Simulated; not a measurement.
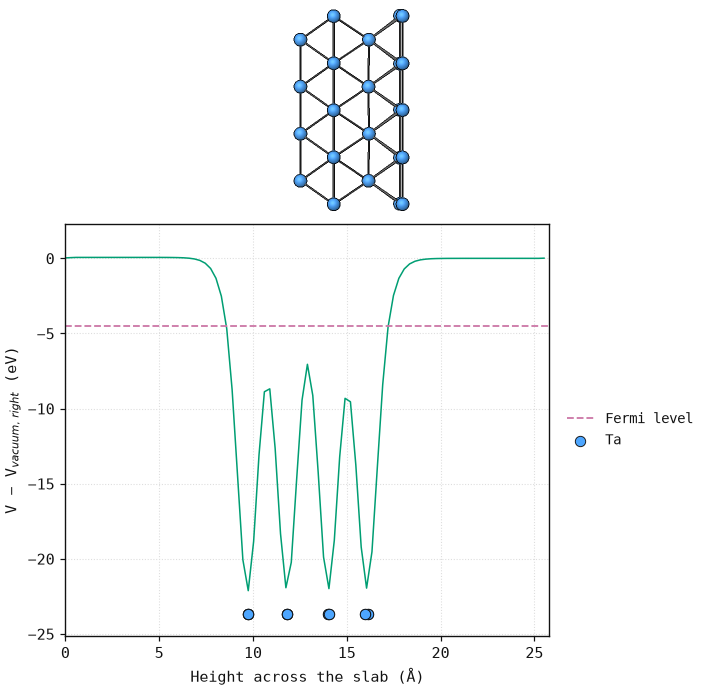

Plane-averaged electrostatic potential energy of an electron across the slab; circles at the bottom mark the heights of the atoms. The structure is drawn too. System: a (100) slab cut from Ta (Fm-3m), 16 atoms in the cell, the slab at its places in the relaxed adsorbed structure. Computed with an electronic-structure code: DFT PBE+D3(BJ), scalar-relativistic, plane waves, PAW, no spin polarisation, 3×3×1 k mesh.

The work function is 4.53 eV at the right face and 4.59 eV at the left. The vacuum levels differ by 0.06 eV, so the slab carries a dipole along its normal. The outermost atoms are 6.4 Å apart, which leaves 19.4 Å of vacuum in a cell 25.8 Å high.

The atoms aren't at rest in this cell (largest force 0.8 eV/Å), so the relaxed material can differ. Spin-orbit coupling is left out, which matters for Ta.

Timing: the PBE+D3(BJ) single point behind this (16 atoms in its input) took 16 s of wall time on 4 threads of Arm Neoverse V1, with a peak memory of 2 GiB. The host was shared, and the program was a development build.
